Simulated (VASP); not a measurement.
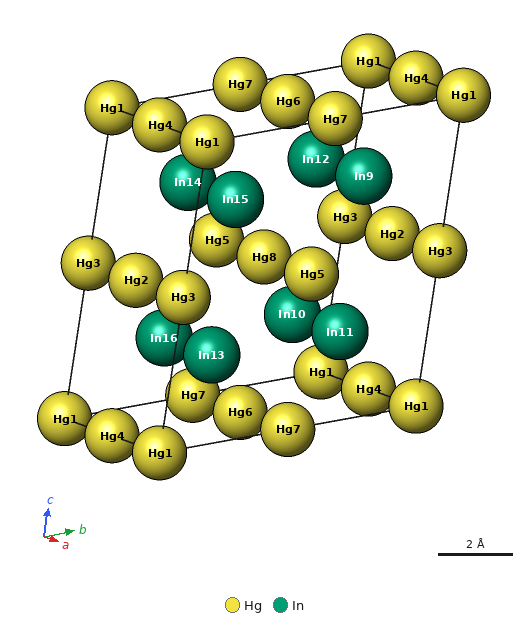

Fig. 1: The input geometry (spheres-only view of the reduced cell, seen slightly off an axis; atoms are numbered from 1 in the order of the input).

# Molecular dynamics of InHg (part 1 of 5)

- system: InHg (R-3m, 16 atoms in the cell)
- method: Kohn-Sham DFT of a periodic cell, PW91, VASP PAW PBE potentials, materialsproject (VASP 6.6.1)

The structure derives from an entry of the Crystallography Open Database. The run did not end well.

**INCAR**
```
SYSTEM = InHg
PREC     = Normal         ! precision mode
ENCUT    = 420            ! plane-wave cutoff, eV
EDIFF    = 1E-5           ! SCF threshold, eV
ISMEAR   = 1              ! smearing method
SIGMA    = 0.2            ! smearing width, eV
LREAL    = Auto         
LASPH    = .True.         ! aspherical terms in the spheres
NELM     = 60             ! most SCF steps
ALGO     = Fast           ! electronic algorithm
ISIF     = 2              ! what is computed and relaxed
LWAVE    = .False.        ! write WAVECAR
LCHARG   = .False.        ! write CHGCAR
GGA      = 91             ! functional
IBRION   = 0              ! ionic algorithm
NSW      = 30             ! ionic steps
POTIM    = 2              ! step
TEBEG    = 700          
TEEND    = 700          
ISYM     = 0            
NELMIN   = 4            
RANDOM_SEED= 796038 0 0   
MDALGO   = 1            
ANDERSEN_PROB= 0.1
```

**KPOINTS**
```
regular mesh
0
Gamma
  2 2 2
  0 0 0
```

**POSCAR**
```
InHg
9.6514
    0.372173985121      0.214874750503      0.902943269018
   -0.372173985121      0.214874750503      0.902943269018
    0.000000000000     -0.429749500984      0.902943269018
Hg In
8 8
Direct
    0.0000000000      0.0000000000      0.0000000000
    0.0000000000      0.0000000000      0.5000000000
    0.0000000000      0.5000000000      0.0000000000
    0.0000000000      0.5000000000      0.5000000000
    0.5000000000      0.0000000000      0.0000000000
    0.5000000000      0.0000000000      0.5000000000
    0.5000000000      0.5000000000      0.0000000000
    0.5000000000      0.5000000000      0.5000000000
    0.2500000000      0.2500000000      0.2500000000
    0.2500000000      0.2500000000      0.7500000000
    0.2500000000      0.7500000000      0.2500000000
    0.2500000000      0.7500000000      0.7500000000
    0.7500000000      0.2500000000      0.2500000000
    0.7500000000      0.2500000000      0.7500000000
    0.7500000000      0.7500000000      0.2500000000
    0.7500000000      0.7500000000      0.7500000000
```

Hardware: 1 thread of Intel Xeon @ 2.90GHz (Ice Lake), 128 GiB of memory available, shared host.

Launch command:
```bash
cat potpaw_PBE.64/Hg/POTCAR potpaw_PBE.64/In_d/POTCAR > POTCAR
mpirun -np 1 vasp_std > vasp.out
```

**OSZICAR**
```
N       E                     dE             d eps       ncg     rms          rms(c)
DAV:   1     0.242995062754E+04    0.24300E+04   -0.78500E+04  1936   0.186E+03
DAV:   2     0.371458146210E+03   -0.20585E+04   -0.19896E+04  1920   0.559E+02
DAV:   3     0.286787668302E+01   -0.36859E+03   -0.35184E+03  1952   0.233E+02
DAV:   4    -0.227552101247E+02   -0.25623E+02   -0.24763E+02  2200   0.642E+01
DAV:   5    -0.235935077867E+02   -0.83830E+00   -0.83283E+00  2216   0.110E+01    0.139E+01
RMM:   6    -0.220091569650E+02    0.15844E+01   -0.54530E+00  1920   0.797E+00    0.908E+00
RMM:   7    -0.219456386585E+02    0.63518E-01   -0.88884E-01  2103   0.335E+00    0.462E+00
RMM:   8    -0.219469470864E+02   -0.13084E-02   -0.24385E-01  2394   0.190E+00    0.677E-01
RMM:   9    -0.219519483029E+02   -0.50012E-02   -0.68475E-02  2658   0.932E-01    0.500E-01
RMM:  10    -0.219530578066E+02   -0.11095E-02   -0.14297E-02  2540   0.467E-01    0.138E-01
RMM:  11    -0.219531779430E+02   -0.12014E-03   -0.55460E-03  2333   0.293E-01    0.186E-01
RMM:  12    -0.219533874263E+02   -0.20948E-03   -0.23545E-03  2945   0.136E-01    0.272E-01
RMM:  13    -0.219533860030E+02    0.14233E-05   -0.23248E-04  2294   0.506E-02    0.283E-01
RMM:  14    -0.219533954260E+02   -0.94230E-05   -0.82173E-05  1789   0.292E-02
      1 T=   700. E= -.20596157E+02 F= -.21953395E+02 E0= -.21932893E+02  EK= 0.13572E+01 SP= 0.00E+00 SK= 0.00E+00
       N       E                     dE             d eps       ncg     rms          rms(c)
DAV:   1    -0.219470891353E+02    0.62969E-02   -0.46033E+00  2088   0.577E+00    0.441E-01
RMM:   2    -0.219505159137E+02   -0.34268E-02   -0.36246E-02  2013   0.103E+00    0.227E-01
RMM:   3    -0.219521739869E+02   -0.16581E-02   -0.20089E-02  2345   0.577E-01    0.136E-01
RMM:   4    -0.219522973804E+02   -0.12339E-03   -0.16824E-03  2172   0.174E-01    0.129E-01
RMM:   5    -0.219523389856E+02   -0.41605E-04   -0.54597E-04  2304   0.888E-02    0.539E-02
RMM:   6    -0.219523417802E+02   -0.27946E-05   -0.94638E-05  1794   0.401E-02
      2 T=   703. E= -.20589501E+02 F= -.21952342E+02 E0= -.21931872E+02  EK= 0.13628E+01 SP= 0.00E+00 SK= 0.00E+00
       N       E                     dE             d eps       ncg     rms          rms(c)
DAV:   1    -0.219479559811E+02    0.43830E-02   -0.19422E-01  2744   0.124E+00    0.281E-01
RMM:   2    -0.219484289136E+02   -0.47293E-03   -0.47504E-03  1970   0.314E-01    0.159E-01
RMM:   3    -0.219486251707E+02   -0.19626E-03   -0.22404E-03  2240   0.180E-01    0.589E-02
RMM:   4    -0.219486564715E+02   -0.31301E-04   -0.35755E-04  2434   0.658E-02    0.598E-02
RMM:   5    -0.219486600685E+02   -0.35970E-05   -0.44394E-05  1345   0.267E-02
      3 T=   682. E= -.20626426E+02 F= -.21948660E+02 E0= -.21928272E+02  EK= 0.13222E+01 SP= 0.00E+00 SK= 0.00E+00
       N       E                     dE             d eps       ncg     rms          rms(c)
DAV:   1    -0.219405132562E+02    0.81432E-02   -0.76538E-01  2176   0.239E+00    0.247E-01
RMM:   2    -0.219415652642E+02   -0.10520E-02   -0.10845E-02  1992   0.542E-01    0.107E-01
RMM:   3    -0.219420205099E+02   -0.45525E-03   -0.53668E-03  2343   0.290E-01    0.606E-02
RMM:   4    -0.219420683417E+02   -0.47832E-04   -0.58294E-04  2254   0.955E-02    0.656E-02
RMM:   5    -0.219420833898E+02   -0.15048E-04   -0.16407E-04  2097   0.481E-02    0.488E-02
RMM:   6    -0.219420878647E+02   -0.44749E-05   -0.35179E-05  1342   0.315E-02
      4 T=   703. E= -.20579039E+02 F= -.21942088E+02 E0= -.21921838E+02  EK= 0.13630E+01 SP= 0.00E+00 SK= 0.00E+00
       N       E                     dE             d eps       ncg     rms          rms(c)
DAV:   1    -0.219323834333E+02    0.97000E-02   -0.47712E-03  2440   0.706E-01    0.101E-01
RMM:   2    -0.219324824288E+02   -0.98995E-04   -0.10081E-03  1924   0.141E-01    0.537E-02
RMM:   3    -0.219324971074E+02   -0.14679E-04   -0.20047E-04  2023   0.651E-02    0.199E-02
RMM:   4    -0.219325048720E+02   -0.77646E-05   -0.85438E-05  1581   0.342E-02
      5 T=   698. E= -.20579270E+02 F= -.21932505E+02 E0= -.21912460E+02  EK= 0.13532E+01 SP= 0.00E+00 SK= 0.00E+00
       N       E                     dE             d eps       ncg     rms          rms(c)
DAV:   1    -0.219200605576E+02    0.12437E-01   -0.22847E-03  2512   0.662E-01    0.124E-01
RMM:   2    -0.219200860325E+02   -0.25475E-04   -0.34570E-04  1996   0.105E-01    0.750E-02
RMM:   3    -0.219200896222E+02   -0.35897E-05   -0.91519E-05  1861   0.400E-02    0.141E-02
RMM:   4    -0.219200916431E+02   -0.20209E-05   -0.27615E-05  1167   0.211E-02
      6 T=   561. E= -.20833032E+02 F= -.21920092E+02 E0= -.21900316E+02  EK= 0.10871E+01 SP= 0.00E+00 SK= 0.00E+00
       N       E                     dE             d eps       ncg     rms          rms(c)
DAV:   1    -0.218990580848E+02    0.21032E-01   -0.55667E+00  2400   0.966E+00    0.153E+00
RMM:   2    -0.219066965856E+02   -0.76385E-02   -0.81602E-02  2017   0.138E+00    0.934E-01
RMM:   3    -0.219091863287E+02   -0.24897E-02   -0.34731E-02  2273   0.691E-01    0.270E-01
RMM:   4    -0.219097080941E+02   -0.52177E-03   -0.73087E-03  2492   0.308E-01    0.276E-01
RMM:   5    -0.219098786519E+02   -0.17056E-03   -0.17358E-03  2614   0.139E-01    0.413E-01
RMM:   6    -0.219098011242E+02    0.77528E-04   -0.47616E-04  2009   0.928E-02    0.170E-01
RMM:   7    -0.219098106313E+02   -0.95071E-05   -0.19038E-04  2398   0.480E-02    0.140E-01
RMM:   8    -0.219098136364E+02   -0.30051E-05   -0.41603E-05  1347   0.257E-02
      7 T=   547. E= -.20848860E+02 F= -.21909814E+02 E0= -.21890238E+02  EK= 0.10610E+01 SP= 0.00E+00 SK= 0.00E+00
       N       E                     dE             d eps       ncg     rms          rms(c)
DAV:   1    -0.218927890015E+02    0.17022E-01   -0.12593E+00  2168   0.295E+00    0.355E-01
RMM:   2    -0.218941456963E+02   -0.13567E-02   -0.13877E-02  1986   0.597E-01    0.185E-01
RMM:   3    -0.218946700623E+02   -0.52437E-03   -0.63899E-03  2307   0.326E-01    0.843E-02
RMM:   4    -0.218947407158E+02   -0.70653E-04   -0.90991E-04  2378   0.119E-01    0.877E-02
RMM:   5    -0.218947572391E+02   -0.16523E-04   -0.21201E-04  2202   0.567E-02    0.623E-02
RMM:   6    -0.218947632444E+02   -0.60053E-05   -0.55575E-05  1636   0.340E-02
      8 T=   578. E= -.20774247E+02 F= -.21894763E+02 E0= -.21875502E+02  EK= 0.11205E+01 SP= 0.00E+00 SK= 0.00E+00
       N       E                     dE             d eps       ncg     rms          rms(c)
DAV:   1    -0.218817410505E+02    0.13016E-01   -0.12611E+00  2240   0.256E+00    0.259E-01
RMM:   2    -0.218833012370E+02   -0.15602E-02   -0.16349E-02  2000   0.608E-01    0.113E-01
RMM:   3    -0.218841632823E+02   -0.86205E-03   -0.95800E-03  2344   0.343E-01    0.812E-02
RMM:   4    -0.218842285019E+02   -0.65220E-04   -0.74330E-04  2357   0.102E-01    0.873E-02
RMM:   5    -0.218842504859E+02   -0.21984E-04   -0.22872E-04  2001   0.502E-02    0.844E-02
RMM:   6    -0.218842511473E+02   -0.66141E-06   -0.22059E-05  1215   0.235E-02
      9 T=   581. E= -.20757759E+02 F= -.21884251E+02 E0= -.21865042E+02  EK= 0.11265E+01 SP= 0.00E+00 SK= 0.00E+00
       N       E                     dE             d eps       ncg     rms          rms(c)
DAV:   1    -0.218719730989E+02    0.12277E-01   -0.42590E-03  2752   0.644E-01    0.154E-01
  10 F= -.21871973E+02 E0= -.21852899E+02  d E =-.572222E-01
```

**Parts of OUTCAR**
```
SYSTEM = InHg
   PREC = Normal
   ENCUT = 420
   EDIFF = 1E-5
   ISMEAR = 1
   LREAL = Auto
   LASPH = .True.
   NELM = 60
   ISIF = 2
   GGA = 91
   IBRION = 0
   NSW = 30
   POTIM = 2
   TEBEG = 700
   ISYM = 0
   NELMIN = 4

 ion  position               nearest neighbor table
   1  0.000  0.000  0.000-  11 3.01  12 3.01  13 3.01  14 3.01  10 3.01  15 3.01   7 3.59   7 3.59
                             4 3.59   4 3.59   6 3.59   6 3.59
   2  0.000  0.000  0.500-  11 3.01  12 3.01  13 3.01  14 3.01   9 3.01  16 3.01   8 3.59   8 3.59
                             3 3.59   3 3.59   5 3.59   5 3.59
   3  0.000  0.500  0.000-   9 3.01  10 3.01  15 3.01  16 3.01  12 3.01  13 3.01   5 3.59   5 3.59
                             2 3.59   2 3.59   8 3.59   8 3.59
   4  0.000  0.500  0.500-   9 3.01  10 3.01  15 3.01  16 3.01  11 3.01  14 3.01   6 3.59   6 3.59
                             1 3.59   1 3.59   7 3.59   7 3.59
   5  0.500  0.000  0.000-   9 3.01  10 3.01  15 3.01  16 3.01  11 3.01  14 3.01   3 3.59   3 3.59
                             2 3.59   8 3.59   2 3.59   8 3.59
   6  0.500  0.000  0.500-   9 3.01  10 3.01  15 3.01  16 3.01  12 3.01  13 3.01   4 3.59   4 3.59
                             1 3.59   7 3.59   1 3.59   7 3.59
   7  0.500  0.500  0.000-  11 3.01  12 3.01  13 3.01  14 3.01   9 3.01  16 3.01   1 3.59   1 3.59
                             4 3.59   6 3.59   6 3.59   4 3.59
   8  0.500  0.500  0.500-  11 3.01  12 3.01  13 3.01  14 3.01  10 3.01  15 3.01   2 3.59   2 3.59
                             3 3.59   5 3.59   5 3.59   3 3.59
   9  0.250  0.250  0.250-   3 3.01   4 3.01   5 3.01   6 3.01   2 3.01   7 3.01  15 3.59  15 3.59
                            12 3.59  12 3.59  14 3.59  14 3.59
  10  0.250  0.250  0.750-   3 3.01   4 3.01   5 3.01   6 3.01   1 3.01   8 3.01  16 3.59  16 3.59
                            11 3.59  11 3.59  13 3.59  13 3.59
  11  0.250  0.750  0.250-   1 3.01   2 3.01   7 3.01   8 3.01   4 3.01   5 3.01  13 3.59  13 3.59
                            10 3.59  10 3.59  16 3.59  16 3.59
  12  0.250  0.750  0.750-   1 3.01   2 3.01   7 3.01   8 3.01   3 3.01   6 3.01  14 3.59  14 3.59
                             9 3.59   9 3.59  15 3.59  15 3.59
  13  0.750  0.250  0.250-   1 3.01   2 3.01   7 3.01   8 3.01   3 3.01   6 3.01  11 3.59  11 3.59
                            10 3.59  16 3.59  10 3.59  16 3.59
  14  0.750  0.250  0.750-   1 3.01   2 3.01   7 3.01   8 3.01   4 3.01   5 3.01  12 3.59  12 3.59
                             9 3.59  15 3.59   9 3.59  15 3.59
  15  0.750  0.750  0.250-   3 3.01   4 3.01   5 3.01   6 3.01   1 3.01   8 3.01   9 3.59   9 3.59
                            12 3.59  14 3.59  14 3.59  12 3.59
  16  0.750  0.750  0.750-   3 3.01   4 3.01   5 3.01   6 3.01   2 3.01   7 3.01  10 3.59  10 3.59
                            11 3.59  13 3.59  13 3.59  11 3.59

IMPORTANT INFORMATION: All symmetrisations will be switched off!
NOSYMM: (Re-)initialisation of all symmetry stuff for point group C_1.

----------------------------------------------------------------------------------------

                                     Primitive cell

  volume of cell :     389.5059

  direct lattice vectors                    reciprocal lattice vectors
     3.592000000  2.073842167  8.714666667     0.139198218  0.080366129  0.038249694
    -3.592000000  2.073842167  8.714666667    -0.139198218  0.080366129  0.038249694
     0.000000000 -4.147684334  8.714666667     0.000000000 -0.160732258  0.038249694

  length of vectors
     9.651357440  9.651357440  9.651357440     0.165220754  0.165220754  0.165220754

  position of ions in fractional coordinates (direct lattice)
     0.000000000  0.000000000  0.000000000
     1.000000000  1.000000000  0.500000000
     0.000000000  0.500000000  0.000000000
     1.000000000  0.500000000  0.500000000
     0.500000000  0.000000000  0.000000000
     0.500000000  1.000000000  0.500000000
     0.500000000  0.500000000  0.000000000
     0.500000000  0.500000000  0.500000000
     0.250000000  0.250000000  0.250000000
     0.250000000  0.250000000  0.750000000
     0.250000000  0.750000000  0.250000000
     0.250000000  0.750000000  0.750000000
     0.750000000  0.250000000  0.250000000
     0.750000000  0.250000000  0.750000000
     0.750000000  0.750000000  0.250000000
     0.750000000  0.750000000  0.750000000

  ion indices of the primitive-cell ions
   primitive index   ion index
                 1           1
                 2           2
                 3           3
                 4           4
                 5           5
                 6           6
                 7           7
                 8           8
                 9           9
                10          10
                11          11
                12          12
                13          13
                14          14
                15          15
                16          16

----------------------------------------------------------------------------------------

 KPOINTS: regular mesh

Automatic generation of k-mesh.
 Grid dimensions read from file:
 generate k-points for:    2    2    2

 Generating k-lattice:

  Cartesian coordinates                     Fractional coordinates (reciprocal lattice)
     0.069599109  0.040183064  0.019124847     0.500000000  0.000000000 -0.000000000
    -0.069599109  0.040183064  0.019124847     0.000000000  0.500000000 -0.000000000
     0.000000000 -0.080366129  0.019124847     0.000000000  0.000000000  0.500000000

  Length of vectors
     0.082610377  0.082610377  0.082610377

  Shift w.r.t. Gamma in fractional coordinates (k-lattice)
     0.000000000  0.000000000  0.000000000

 Subroutine IBZKPT returns following result:
 ===========================================

 Found      8 irreducible k-points:

 Following reciprocal coordinates:
            Coordinates               Weight
  0.000000  0.000000  0.000000      1.000000
  0.500000  0.000000  0.000000      1.000000
  0.000000  0.500000  0.000000      1.000000
  0.000000  0.000000  0.500000      1.000000
  0.500000  0.500000  0.000000      1.000000
  0.500000  0.000000  0.500000      1.000000
  0.000000  0.500000  0.500000      1.000000
  0.500000  0.500000  0.500000      1.000000
```

The PW91 dynamics run behind this (16 atoms in its input) was stopped at its time limit after 26 min of wall time on one MPI rank of Intel Xeon Platinum 8375C (Ice Lake). The machine was shared with other jobs, which can slow a run.
